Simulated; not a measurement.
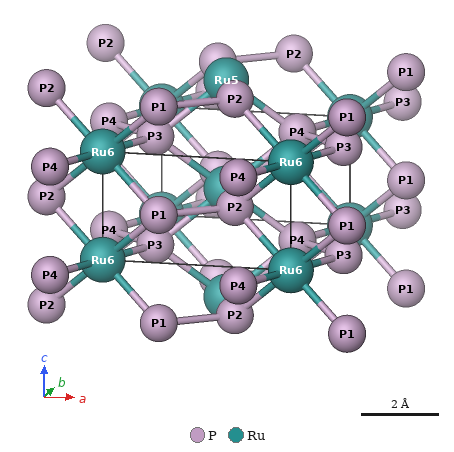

Starting structure of a crystal of P₂Ru (built on the database_58 type). The picture is a ball-and-stick view of the cell of the calculation, seen slightly off an axis.

Case: structure listed in a database for this formula (Pnnm, No. 58).

All numbers below come from DFT PBE, scalar-relativistic, plane waves, PAW.

Input file:
```yaml
crystal:
  lattice:
    - [5.11012098, 0.0, 0.0]
    - [0.0, 5.90022794, 0.0]
    - [0.0, 0.0, 2.89752343]
  atoms:
    - { symbol: P, position: [0.33767641, 0.87380843, 0.5] }
    - { symbol: P, position: [0.66232359, 0.12619157, 0.5] }
    - { symbol: P, position: [0.16232359, 0.37380843, 0.0] }
    - { symbol: P, position: [0.83767641, 0.62619157, 0.0] }
    - { symbol: Ru, position: [0.5, 0.5, 0.5] }
    - { symbol: Ru, position: [0.0, 0.0, 0.0] }
basis:
  ecutwfc: 420
kpoints:
  mp_grid: { grid: [8, 6, 12] }
hamiltonian:
  xc: pbe
scf:
  occupations: { method: gaussian, width: 0.02 }
output:
  forces: true
  stress: true
  eigenvalues: true
relax:
  adjacent_minimum: "off"
  f_tol: 0.01
  max_steps: 80
  cell: { stress_tol: 0.05 }
```

Command:
```bash
dft run input.yaml --threads 1 --pin off --max-ram 2560MiB --backend cpu --events-out ev --progress --plain --runs-dir out
```

**Predict the outcome.**

The largest moves relative to the cell, 0.007 Å, are those of P1, P2, P3 and P4. P3 goes along −b. Ru stays in place. The drawn cell changes as follows: a 5.110 → 5.141 Å (+0.6 %), b 5.900 → 5.922 Å (+0.4 %), c 2.898 → 2.900 Å (+0.1 %); the volume changes by +1.0 %. Among the contacts that change: P1–P2 2.229 → 2.250 Å, P1–Ru6 2.373 → 2.384 Å. The space group stays Pnnm (No. 58). After 3 accepted moves (4 points after the start) the energy has fallen by 1.7 meV per atom. The largest force component goes from 0.17 to 0.00069 eV/Å. The pressure goes from 2.25 to −0.01 GPa. At 1 point the geometry stayed and the basis and grid were re-selected for the new cell (energy shift of less than 0.05 meV per atom at most each time). Cost: 100 s on 1 thread of Intel(R) Xeon(R) 6975P-C (Granite Rapids), on a shared host, peak memory 0.59 GiB.

History of the run:

```tsv
step	E − E(0), meV/atom	largest force component, eV/Å	pressure, GPa	volume, Å³/atom	note
0	0.00	0.1660	2.25	14.560	
1	-1.46	0.0678	0.13	14.698	
2	-1.58	0.0269	-0.14	14.726	
3	-1.62	0.0007	-0.01	14.712	
4	-1.67	0.0007	-0.01	14.712	same geometry, new basis
```
